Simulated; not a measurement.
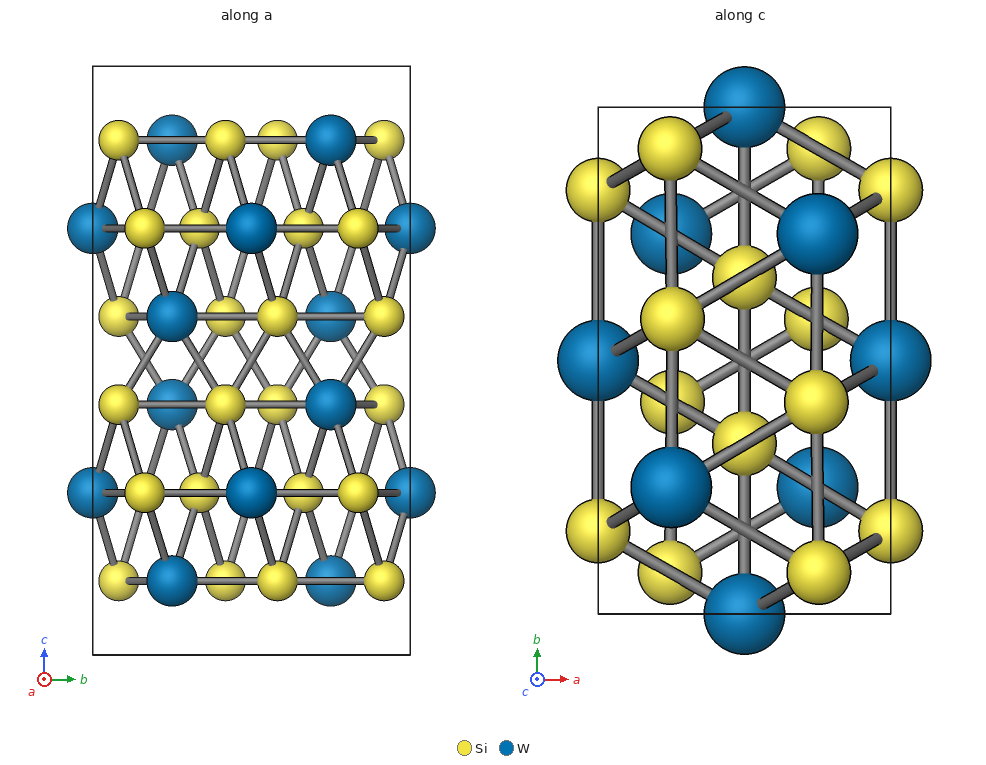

This ball-and-stick model is shown along the a axis and along the c axis. The frame is the conventional unit cell; atoms at its boundary are shown with their periodic copies.

Si2W, space group C222 (No. 21), a = 4.58 Å, b = 7.93 Å, c = 14.71 Å, α = 90.00°, β = 90.00°, γ = 90.00°.

The numbers come from an electronic-structure code, DFT PBEsol, scalar-relativistic, plane waves, PAW, using a basis cut at 420 eV, k-points about 0.16 Å⁻¹ apart, Gaussian smearing of 0.15 eV, no spin polarisation.

Is it conducting or gapped at this level?

No gap: in this calculation bands cross the Fermi level.

What pressure does the calculation give for this cell?

The computed pressure is -4.7 GPa (stretched: it would shrink). The stress isn't hydrostatic: its largest component is 5.5 GPa in size.

The model was built from a structure listed in the Materials Project. The crystal was then opened or pressed together across a cut. It was run through an electronic-structure code as a DFT input.

At this level of theory the run's own cell isn't at rest (stretched, at -5 GPa and forces up to 1.2 eV/Å), so its distances can differ from those at equilibrium, the more so the softer the solid.

Run time: the PBEsol single point behind this (18 atoms in its input) needed 18 s of wall time on 2 threads of AMD EPYC 9R45 (Zen 5), with a peak memory of 1.2 GiB. The command was `dft run input.yaml --threads 2 --pin off --max-ram 5120MiB --backend cpu --events-out ev --progress --plain --runs-dir out`. The host was shared, and the program was a development build.
